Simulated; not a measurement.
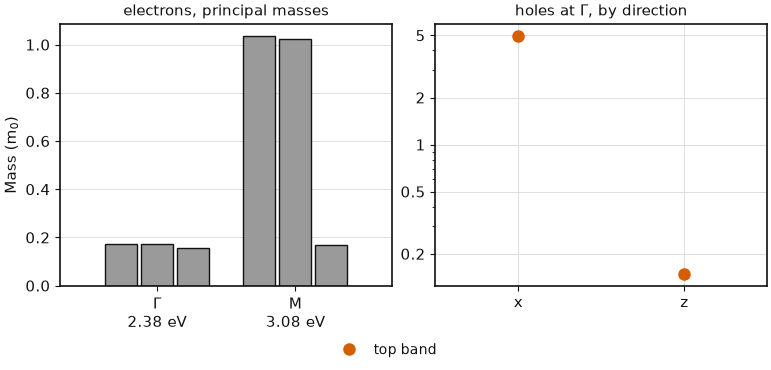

Effective masses at the band extrema of wurtzite MgTe, space group P6_3mc (No. 186), 4 atoms in the cell, in a cell relaxed beforehand (a = 4.563 Å, c = 7.408 Å (hexagonal axes)), in units of the free-electron mass, from finite differences of the levels. Left, the three principal masses of each conduction valley, with its energy above the valence top; right, the masses of the band at the valence top.

Method: PBEsol, built-in PAW set, no spin polarisation, no spin-orbit coupling, 6×6×4 k mesh, 420 eV cutoff, fixed occupations.

What are the masses of the lowest valley?

It lies at Γ, 2.38 eV above the valence top, with one mass of 0.155 and two of 0.172. Its 1 equivalent valley gives a density-of-states mass N^(2/3) (m1 m2 m3)^(1/3) = 0.166.

How do the hole masses depend on direction?

Along x (in the plane) 4.98; along z (along c) 0.149.

Not shown: two further valence bands at Γ, 0.023 eV under the top and a conduction valley off the named points, 2.95 eV above the top. Spin-orbit coupling would mix bands so close.

| valley | energy (eV) | valleys | m1 | m2 | m3 |
| --- | --- | --- | --- | --- | --- |
| Γ | 2.38 | 1 | 0.172 | 0.172 | 0.155 |
| M | 3.08 | 3 | 1.03 | 1.02 | 0.168 |

Spin-orbit coupling is left out, which matters for Te. The PAW data sets were made with another functional. LDA, GGA and most meta-GGA functionals understate gaps. An understated gap makes light masses too light.

Run time: the run behind this (4 atoms in its input) took 24 s of wall time on 2 threads of Arm Neoverse V1, with a peak memory of 0.47 GiB. The command was `dft run input.yaml --threads 2 --pin off --max-ram 6144MiB --backend cpu --events-out ev --progress --plain --runs-dir out`. The host was shared with other jobs. The program was a development build.
